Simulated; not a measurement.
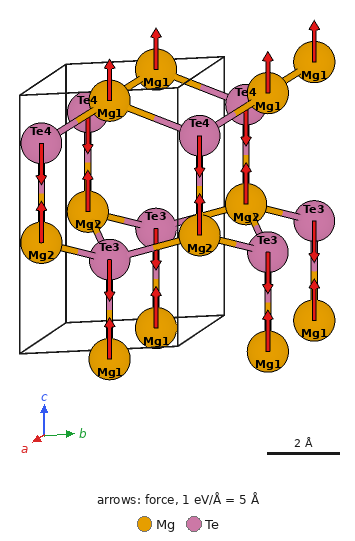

Starting geometry of a crystal of MgTe (set up in P6_3mc) with the computed forces as red arrows. The picture is a ball-and-stick view of the cell of the calculation, repeated 2 × 2 × 1 with one cell outlined, seen slightly off an axis.

Level of theory: DFT r2SCAN, scalar-relativistic, plane waves, PAW.

The input:
```yaml
crystal:
  lattice:
    - [4.52, 0.0, 0.0]
    - [-2.26, 3.9144348251, 0.0]
    - [0.0, 0.0, 7.33]
  atoms:
    - { symbol: Mg, position: [0.3333333333, 0.6666666667, 0.0] }
    - { symbol: Mg, position: [0.6666666667, 0.3333333333, 0.5] }
    - { symbol: Te, position: [0.3333333333, 0.6666666667, 0.385] }
    - { symbol: Te, position: [0.6666666667, 0.3333333333, 0.885] }
basis:
  ecutwfc: 500
kpoints:
  mp_grid: { grid: [6, 6, 4] }
hamiltonian:
  xc: r2scan
scf:
  occupations: { method: gaussian, width: 0.02 }
output:
  forces: true
  stress: true
  eigenvalues: true
  write_density: true
  write_potential: true
  elf: true
  volumetric_format: npy
relax:
  adjacent_minimum: "off"
  f_tol: 0.005
  max_steps: 80
  cell: { stress_tol: 0.05 }
```

Command:
```bash
dft run input.yaml --threads 1 --pin off --max-ram 2560MiB --backend cpu --events-out ev --progress --plain --runs-dir out
```

Q: Is this structure relaxed? If not, where do the atoms go?

A: It isn't relaxed: the largest force vector, on Mg atoms, is 0.24 eV/Å. The atoms end up moving mostly along the starting forces (cosine between the two patterns 1.00). The largest moves relative to the cell, 0.032 Å, are those of Mg1, Mg2, Te3 and Te4. Te4 goes along −c. By element the largest moves are Te 0.032 Å, Mg 0.032 Å. The volume changes by +4.3 %, with a = b 4.520 → 4.577 Å (+1.3 %), c 7.330 → 7.452 Å (+1.7 %). Near-neighbour distances that change, for instance: Mg1–Te4 2.742 → 2.799 Å, Mg1–Te3 2.822 → 2.804 Å. The space group stays P6_3mc (No. 186). The energy falls by 43.3 meV per cell of the calculation in 3 accepted moves (4 points after the start). Largest force component: 0.24 eV/Å at the start, 0.00029 eV/Å at the end. The pressure goes from 1.75 to 0.01 GPa. The SCF was repeated once at an unchanged geometry on a basis and grid sized afresh for the cell, which shifted the energy by 0.6 meV per cell of the calculation at most. The run took 99 s on 1 thread of Arm Neoverse V1, with other jobs on the host, peak memory 0.68 GiB.
